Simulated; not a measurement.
Cell and atoms:

```
Ti Al
1.0
     3.89634    0.00000    0.00000
     0.00000    3.89634    0.00000
     0.00000    0.00000    3.89634
Ti Al
1 3
Cartesian
  0.0000 0.0000 0.0000
  1.9482 1.9482 0.0000
  1.9482 0.0000 1.9482
  0.0000 1.9482 1.9482
```

Question: What crystal do these data define?

Answer: The solid is TiAl3. Its lattice is primitive cubic, its space group Pm-3m (No. 221). Among the common structure types it is Cu₃Au (L1₂) type. Content of the cell: 1 Ti, 3 Al (Z = 1). Ti bonds to twelve Al in a cuboctahedral arrangement at 2.76 Å. About every Al there are eight Al and four Ti in a cuboctahedral arrangement (2.76 Å to Al, 2.76 Å to Ti). The bonds build a three-dimensional framework.

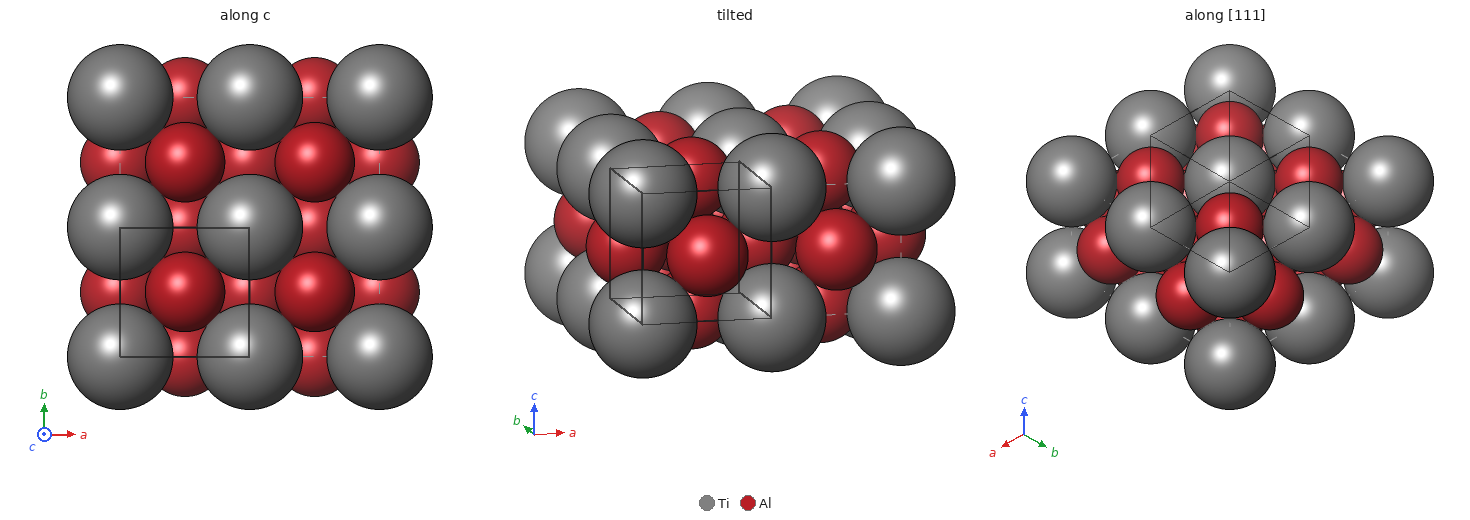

The crystal in a space-filling representation, seen along the c axis, slightly off an axis and along [111]. A 2×2×1 array of cells is drawn; the conventional unit cell has the solid edges. Colours: titanium grey, aluminium red.

Starting structure: a structure listed in the Materials Project. The cell was then strained or its atoms displaced on purpose. A calculation with the program used it as input.

At this level of theory the run's own cell isn't at rest (compressed, at 6 GPa), so its distances can differ from those at equilibrium, the more so the softer the solid.

The r2SCAN single point behind this (4 atoms in its input) took 5 s on 2 threads of Intel Xeon Platinum 8488C (Sapphire Rapids), with a peak memory of 0.56 GiB. Launch command: `dft run input.yaml --threads 2 --pin off --max-ram 5120MiB --backend cpu --events-out ev --progress --plain --runs-dir out`. The host was shared with other jobs. The program was a development build.
